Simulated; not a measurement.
Run report: ScAl, band-structure calculation (part 1 of 2)

ScAl (4 atoms in the cell), computed with DFT HSE06, scalar-relativistic, plane waves, PAW, no spin polarisation (unnamed code).

The structure derives from a Materials Project entry. Figures and captions count atoms from 1; the log counts them from 0 in places.

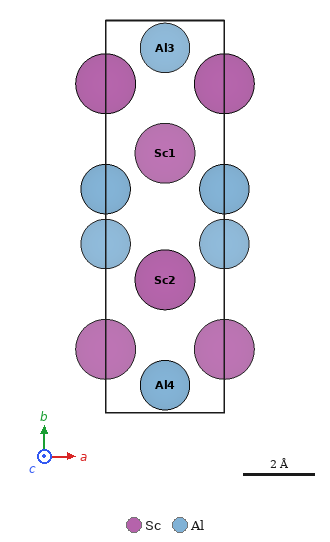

Figure 1. The structure (spheres-only view of the cell 2 times as large as that of the calculation, set on its symmetry axes, along the c axis; atoms are numbered from 1 in the order of the input).

## Input file
```yaml
crystal:
  lattice:
    - [1.6771719557, -5.5412772605, 0.0]
    - [1.6771719557, 5.5412772605, 0.0]
    - [0.0, 0.0, 4.358624578]
  atoms:
    - { symbol: Sc, position: [0.8385794804, 0.1614205196, 0.25] }
    - { symbol: Sc, position: [0.1614205196, 0.8385794804, 0.75] }
    - { symbol: Al, position: [0.5699840371, 0.4300159629, 0.25] }
    - { symbol: Al, position: [0.4300159629, 0.5699840371, 0.75] }
basis:
  ecutwfc: 420
kpoints:
  mp_grid: { grid: [8, 8, 6] }
  band_path:
    path:
      - [[0.0, 0.0, 0.0], [-0.5, 0.5, 0.0], [-0.27290211, 0.72709789, 0.0]]
      - [[0.27290211, 0.27290211, 0.0], [0.0, 0.0, 0.0], [0.0, 0.0, 0.5], [0.27290211, 0.27290211, 0.5]]
      - [[-0.27290211, 0.72709789, 0.5], [-0.5, 0.5, 0.5], [-0.5, 0.5, 0.0]]
      - [[0.0, 0.0, 0.0], [0.0, 0.5, 0.0], [0.0, 0.5, 0.5], [0.0, 0.0, 0.5], [-0.5, 0.5, 0.5]]
    npoints: 4
hamiltonian:
  xc: hse06
scf:
  occupations: { method: gaussian, width: 0.1 }
output:
  forces: true
  stress: true
  eigenvalues: true
  populations: true
  dos: { projected: true, de: 0.02 }
  bader: false
  write_density: true
  write_potential: true
  elf: true
  volumetric_format: npy
```

Command:
```bash
dft run input.yaml --threads 2 --pin off --max-ram 5120MiB --backend cpu --events-out ev --progress --plain --runs-dir out
```

## Log
```
Warning: output.stress: scf.convergence.dr2_threshold = 1e-7 eV (the SCF's general default) is looser than the 4e-10 eV advised for a printed stress (1e-10 eV for each atom of the cell: 4). What an SCF threshold leaves in a stress goes as its square root, and in the free energy as the threshold itself, and one threshold admits the most on a small cell: of the crystals measured, under no hybrid functional and no lock of the moments, on runs that ended without the residual-converged pass, on stresses that held no estimate of that error, the worst erred by over 100 MPa in a component at 1e-7 eV an atom and by under 5 at 1e-10. Set scf.convergence.dr2_threshold to 4e-10 eV or tighter. The threshold is an SCF's pass mark: one that does not reach it within its budget of iterations ends unconverged, or closes short of it on a stop that the run arms, and scf.convergence.dr2_threshold's page says what that costs each kind of run
Warning: output.stress: scf.exx.energy_threshold = 1e-6 eV is looser than the 4e-8 eV advised for a stress under a hybrid functional (1e-8 eV for each atom of the cell: 4). Every SCF of the exchange loop can meet its threshold on dr2 while the loop round them stops early: no threshold on dr2 bounds what that leaves in the stress. Set scf.exx.energy_threshold to 4e-8 eV or tighter. The threshold is the loop's pass mark: a loop that does not reach it within its budget of cycles ends unconverged, and scf.exx.energy_threshold's page has the law
Engine: dft, aarch64-unknown-linux-gnu
Pseudopotentials: kind: paw
Pseudopotential: Sc, paw, valence charge 11, recommended cutoff 420 eV (normal), Sc.paw
Pseudopotential: Al, paw, valence charge 3, recommended cutoff 420 eV (normal), Al.paw
Functional definition: HSE06
  parameter a = 0.25
  parameter omega = 0.11/bohr
  exchange = pbe_x - a*pbe_x_sr(omega) + a*exact_x_sr(omega)
  correlation = pbe_c
Crystal: 4 atoms, lattice volume = 81.015 Å³
Basis set: ecut = 420 eV, 1609 PW (Γ), exchange–correlation on 80×80×60 points (8 copies of the dense FFT grid, shifted against one another)
Bands: 18, of which v1, the nominal top of the filled ones, is band 14 counted from 1 (13 counted from 0)
Symmetry: 8 space group operations
Space group: Cmcm (ITA 63), of the structure as read, at distance tolerance 4.3e-5 Å
k-points: 84 of 384
Non-local potential: Sc, projectors of the file, l = 0: 3, l = 1: 2, l = 2: 3, l = 3: 1
Non-local potential: Al, projectors of the file, l = 0: 2, l = 1: 2, l = 2: 1
PAW form: soft (Blöchl's): semilocal exchange-correlation on the pseudo side does not see the compensation charge
PAW frozen core: Sc, regenerated for the run's functional, and the local potential with it (the file was generated under x = pbe(κ = 0.804, μ = 0.2195149727645171), c = pbe(β = 0.06672455060314922))
PAW frozen core: Al, regenerated for the run's functional, and the local potential with it (the file was generated under x = pbe(κ = 0.804, μ = 0.2195149727645171), c = pbe(β = 0.06672455060314922))
PAW one-centre angular grid: Sc, 590 points (default); XC on 64 Gauss nodes
PAW one-centre angular grid: Al, 110 points (default); XC on 64 Gauss nodes
Initial density: superposition of atomic densities (neutral atoms: chi_scale 0, normalization atom), corrected by the library's trained network
Initial wavefunctions: pseudopotential atomic-orbital guess
Functional: x = pbe(κ = 0.804, μ = 0.2195149727645171), c = pbe(β = 0.06672455060314922), warm-up for x = pbe(κ = 0.804, μ = 0.2195149727645171) + 0.25 (exact − pbe) at short range (hse, ω = 0.20786987370883472 Å⁻¹), c = pbe(β = 0.06672455060314922); HSE06 as pw.x's `hse` composes it (authors' and Libxc's form: `xc: wpbeh`)
SCF iter   1: F=—  HF=-5348.260982 eV  |F-HF|=—  |Δ(HF+E_count)|=         —  Δρ=2.21e-3  dr2=6.45e-3  ethr=1.77e-3  ⟨swp⟩=5.8  Hψ=7015  notcnv=0
preconditioner: auto → Kerker (q_TF=auto, 2.286 Å⁻¹)  [metal: Δε(μ)=0.001 eV  Ē_g=3.912 eV  σ=0.100 eV  W_gap=0.01  n_scr=14 (ndim 8)  ℏωp=14.3 eV  f_vac=0.000  D(μ)=5.33/eV (n_scr^D=50)]
SCF iter   2: F=—  HF=-5348.262459 eV  |F-HF|=—  |Δ(HF+E_count)|=   1.48e-3  Δρ=1.37e-3  dr2=2.38e-3  ethr=2.30e-5  ⟨swp⟩=5.2  Hψ=4779  notcnv=0  defer=14
iter 3 solved again at ethr=4.25e-7 eV; its pass at ethr=8.51e-6 eV (dr2=1.19e-4 eV) is discarded
SCF iter   3: F=—  HF=-5348.262088 eV  |F-HF|=—  |Δ(HF+E_count)|=   3.71e-4  Δρ=2.69e-4  dr2=6.06e-5  ethr=4.25e-7  ⟨swp⟩=4.9  Hψ=6984  notcnv=0  defer=2
eigensolver tolerance schedule: the retry pair's looser diagonalisation over-reported the residual by 0.97 of it (diagonalisation noise at 1.07 of the residual, at the tolerance the schedule requests for it); recorded, not acted on — ethr = c·dr2/N_el stays at c = 1.0e-1
SCF iter   4: F=—  HF=-5348.262075 eV  |F-HF|=—  |Δ(HF+E_count)|=   1.34e-5  Δρ=8.09e-5  dr2=3.47e-6  ethr=2.16e-7  ⟨swp⟩=3.8  Hψ=3224  notcnv=0  defer=1
SCF iter   5: F=—  HF=-5348.262075 eV  |F-HF|=—  |Δ(HF+E_count)|=   6.64e-7  Δρ=2.49e-5  dr2=8.28e-7  ethr=1.24e-8  ⟨swp⟩=4.9  Hψ=3976  notcnv=0  defer=1
SCF iter   6: F=—  HF=-5348.262075 eV  |F-HF|=—  |Δ(HF+E_count)|=   1.47e-7  Δρ=5.67e-6  dr2=3.20e-8  ethr=2.96e-9  ⟨swp⟩=3.9  Hψ=3240  notcnv=0  defer=1
SCF iter   7: F=—  HF=-5348.262075 eV  |F-HF|=—  |Δ(HF+E_count)|=   9.08e-9  Δρ=2.22e-6  dr2=8.20e-9  ethr=1.14e-10  ⟨swp⟩=5.1  Hψ=4653  notcnv=0  defer=1
SCF iter   8: F=-5348.262075 eV  HF=-5348.262075 eV  |F-HF|=1.78e-10  |Δ(HF+E_count)|=   1.65e-9  Δρ=4.65e-7  dr2=2.43e-10  ethr=2.93e-11  ⟨swp⟩=3.7  Hψ=3236  notcnv=0  defer=1
SCF 1 converged in 8 iterations: F = -5348.262075 eV  dr2 = 2.43e-10
  greatest PAW one-centre occupation: 0.998 electrons in one spin orbital (limit 2), on the Sc atom at site 1 (counted from 0), in its partial waves of l = 0
Initial density: handed on by an earlier stage of this run
Initial wavefunctions: those handed on with the density
Functional: x = pbe(κ = 0.804, μ = 0.2195149727645171) + 0.25 (exact − pbe) at short range (hse, ω = 0.20786987370883472 Å⁻¹), c = pbe(β = 0.06672455060314922); HSE06 as pw.x's `hse` composes it (authors' and Libxc's form: `xc: wpbeh`)
Exchange kernel: α = 0.2500, screened, ω = 0.2079 Å⁻¹, Wigner–Seitz truncation, v(0) = 1046.9107 eV·Å³, q-mesh 8×8×6, nearest image of the exchange supercell L = 26.15 Å, pair-density grid 25×25×20, without the augmentation charges, whose exchange is taken in its separable form by FFT convolution over the k-point mesh (sized by the pseudopotential files, 24×40×30 at the most), smooth part of the exact exchange by density-matrix convolution
Frozen-core exchange: fock
iter 1 solved again at ethr=1.80e-4 eV; its pass at ethr=1.00e-1 eV (dr2=5.03e-2 eV) is discarded
SCF iter   1: F=—  HF=-5349.399200 eV  |F-HF|=—  |Δ(HF+E_count)|=         —  Δρ=1.18e-2  dr2=2.12e-1  ethr=1.80e-4  ⟨swp⟩=6.0  Hψ=8276  notcnv=0
eigensolver tolerance schedule calibrated: the retry pair's looser diagonalisation under-reported the residual by θ = 0.74 (0.27/decade); ethr = c·dr2/N_el runs at the constant in force after the calibration composes with the one it found (an armed cap, an earlier calibration), c = 1.4e-2
preconditioner: auto → Kerker (q_TF=auto, 2.286 Å⁻¹)  [metal: Δε(μ)=0.002 eV  Ē_g=5.068 eV  σ=0.100 eV  W_gap=0.01  n_scr=14 (ndim 8)  ℏωp=14.3 eV  f_vac=0.000  D(μ)=3.67/eV (n_scr^D=30)]
SCF iter   2: F=—  HF=-5349.342953 eV  |F-HF|=—  |Δ(HF+E_count)|=   5.62e-2  Δρ=4.91e-3  dr2=4.22e-2  ethr=9.50e-5  ⟨swp⟩=4.0  Hψ=5103  notcnv=0
SCF iter   3: F=—  HF=-5349.329027 eV  |F-HF|=—  |Δ(HF+E_count)|=   1.39e-2  Δρ=1.29e-3  dr2=4.02e-3  ethr=1.90e-5  ⟨swp⟩=4.8  Hψ=5225  notcnv=0
SCF iter   4: F=—  HF=-5349.359164 eV  |F-HF|=—  |Δ(HF+E_count)|=   3.01e-2  Δρ=1.87e-3  dr2=5.34e-3  ethr=6.15e-7  ⟨swp⟩=6.0  Hψ=5964  notcnv=0
SCF iter   5: F=—  HF=-5349.357190 eV  |F-HF|=—  |Δ(HF+E_count)|=   1.97e-3  Δρ=1.49e-4  dr2=2.28e-4  ethr=6.15e-7  ⟨swp⟩=5.1  Hψ=5375  notcnv=0
SCF iter   6: F=—  HF=-5349.358473 eV  |F-HF|=—  |Δ(HF+E_count)|=   1.28e-3  Δρ=3.21e-4  dr2=1.47e-4  ethr=2.69e-8  ⟨swp⟩=6.0  Hψ=6164  notcnv=0
SCF iter   7: F=-5349.358417 eV  HF=-5349.358416 eV  |F-HF|=5.25e-7  |Δ(HF+E_count)|=   5.64e-5  Δρ=2.09e-5  dr2=7.61e-6  ethr=2.69e-8  ⟨swp⟩=5.0  Hψ=4904  notcnv=0
SCF 2 stopped early in 7 iterations: F = -5349.358417 eV  dr2 = 7.61e-6
  Residual-converged pass: ⟨swp⟩=3.8  Hψ=4010  notcnv=0  max |occ|·‖R‖ = 6.6e-6 eV (tolerance 6.7e-6 eV)  dr2=7.62e-6  dr2_onsite=4.63e-8  max |Δocc| = 1.6e-8
hybrid outer 1: dexx = +3.735e-2 eV, tail = 7.79e-5 eV
Exchange kernel: α = 0.2500, screened, ω = 0.2079 Å⁻¹, Wigner–Seitz truncation, v(0) = 1046.9107 eV·Å³, q-mesh 8×8×6, nearest image of the exchange supercell L = 26.15 Å, pair-density grid 25×25×20, without the augmentation charges, whose exchange is taken in its separable form by FFT convolution over the k-point mesh (sized by the pseudopotential files, 24×40×30 at the most), smooth part of the exact exchange by density-matrix convolution
Frozen-core exchange: fock
SCF iter   1: F=—  HF=-5349.358298 eV  |F-HF|=—  |Δ(HF+E_count)|=         —  Δρ=1.07e-4  dr2=1.51e-5  ethr=1.39e-6  ⟨swp⟩=6.2  Hψ=4296  notcnv=0
preconditioner: auto → Kerker (q_TF=auto, 2.286 Å⁻¹)  [metal: Δε(μ)=0.005 eV  Ē_g=4.878 eV  σ=0.100 eV  W_gap=0.03  n_scr=14 (ndim 8)  ℏωp=14.3 eV  f_vac=0.000  D(μ)=3.67/eV (n_scr^D=30)]
SCF iter   2: F=—  HF=-5349.358293 eV  |F-HF|=—  |Δ(HF+E_count)|=   4.52e-6  Δρ=2.49e-5  dr2=2.28e-6  ethr=4.72e-8  ⟨swp⟩=3.9  Hψ=3415  notcnv=0
SCF iter   3: F=—  HF=-5349.358301 eV  |F-HF|=—  |Δ(HF+E_count)|=   8.07e-6  Δρ=2.22e-5  dr2=6.24e-7  ethr=2.93e-9  ⟨swp⟩=5.2  Hψ=5084  notcnv=0  defer=5
SCF iter   4: F=—  HF=-5349.358301 eV  |F-HF|=—  |Δ(HF+E_count)|=   1.49e-7  Δρ=9.72e-6  dr2=2.70e-7  ethr=1.81e-9  ⟨swp⟩=4.0  Hψ=3537  notcnv=0
SCF iter   5: F=—  HF=-5349.358302 eV  |F-HF|=—  |Δ(HF+E_count)|=   7.84e-7  Δρ=7.93e-6  dr2=1.04e-7  ethr=4.37e-10  ⟨swp⟩=5.5  Hψ=4640  notcnv=0  defer=22
SCF iter   6: F=—  HF=-5349.358302 eV  |F-HF|=—  |Δ(HF+E_count)|=   2.67e-8  Δρ=1.79e-6  dr2=2.99e-8  ethr=3.13e-10  ⟨swp⟩=3.0  Hψ=2993  notcnv=0
SCF iter   7: F=—  HF=-5349.358302 eV  |F-HF|=—  |Δ(HF+E_count)|=   1.25e-7  Δρ=3.29e-6  dr2=1.25e-8  ethr=1.69e-11  ⟨swp⟩=6.0  Hψ=5255  notcnv=0  defer=35
SCF iter   8: F=—  HF=-5349.358302 eV  |F-HF|=—  |Δ(HF+E_count)|=   3.85e-9  Δρ=5.41e-7  dr2=5.52e-9  ethr=1.69e-11  ⟨swp⟩=3.7  Hψ=3307  notcnv=0
SCF iter   9: F=—  HF=-5349.358302 eV  |F-HF|=—  |Δ(HF+E_count)|=   1.97e-8  Δρ=1.37e-6  dr2=2.60e-9  ethr=1.52e-12  ⟨swp⟩=5.9  Hψ=5621  notcnv=0  defer=26
SCF iter  10: F=—  HF=-5349.358302 eV  |F-HF|=—  |Δ(HF+E_count)|=   3.09e-9  Δρ=7.52e-7  dr2=6.45e-10  ethr=1.52e-12  ⟨swp⟩=5.6  Hψ=5020  notcnv=0  defer=54
SCF iter  11: F=-5349.358302 eV  HF=-5349.358302 eV  |F-HF|=5.73e-11  |Δ(HF+E_count)|=  5.60e-10  Δρ=1.89e-7  dr2=6.69e-11  ethr=1.52e-12  ⟨swp⟩=5.6  Hψ=4966  notcnv=0  defer=37
SCF 3 converged in 11 iterations: F = -5349.358302 eV  dr2 = 6.69e-11
  Residual-converged pass: ⟨swp⟩=3.0  Hψ=3075  notcnv=0  max |occ|·‖R‖ = 2.7e-7 eV (tolerance 2.7e-7 eV)  dr2=6.63e-11  dr2_onsite=3.14e-12  max |Δocc| = 1.6e-12
hybrid outer 2: dexx = +1.422e-5 eV, tail = 2.93e-8 eV, Δε = 5.63e-3 eV (about 1.09e-4 eV left of the loop's levels), ΔF = 1.71e-2 eV/Å (tail 1.29e-3)
Exchange kernel: α = 0.2500, screened, ω = 0.2079 Å⁻¹, Wigner–Seitz truncation, v(0) = 1046.9107 eV·Å³, q-mesh 8×8×6, nearest image of the exchange supercell L = 26.15 Å, pair-density grid 25×25×20, without the augmentation charges, whose exchange is taken in its separable form by FFT convolution over the k-point mesh (sized by the pseudopotential files, 24×40×30 at the most), smooth part of the exact exchange by density-matrix convolution
Frozen-core exchange: fock
SCF iter   1: F=—  HF=-5349.358303 eV  |F-HF|=—  |Δ(HF+E_count)|=         —  Δρ=1.88e-6  dr2=2.37e-9  ethr=5.24e-10  ⟨swp⟩=9.4  Hψ=5149  notcnv=0
preconditioner: auto → Kerker (q_TF=auto, 2.286 Å⁻¹)  [metal: Δε(μ)=0.004 eV  Ē_g=4.875 eV  σ=0.100 eV  W_gap=0.02  n_scr=14 (ndim 8)  ℏωp=14.3 eV  f_vac=0.000  D(μ)=3.66/eV (n_scr^D=30)]
SCF iter   2: F=-5349.358303 eV  HF=-5349.358303 eV  |F-HF|=2.55e-9  |Δ(HF+E_count)|=   2.76e-9  Δρ=1.55e-6  dr2=3.06e-9  ethr=7.89e-12  ⟨swp⟩=5.8  Hψ=4401  notcnv=0  defer=59
SCF 4 converged in 2 iterations: F = -5349.358303 eV  dr2 = 3.06e-9
  Residual-converged pass: ⟨swp⟩=3.0  Hψ=3670  notcnv=0  max |occ|·‖R‖ = 2.6e-7 eV (tolerance 2.7e-7 eV)  dr2=3.08e-9  dr2_onsite=1.09e-10  max |Δocc| = 1.1e-11
```

The HSE06 single point behind this (4 atoms in its input) needed 30 min of wall time on 2 threads of Arm Neoverse V1, with a peak memory of 4.2 GiB. The host was shared with other jobs. The unnamed code was a development build.
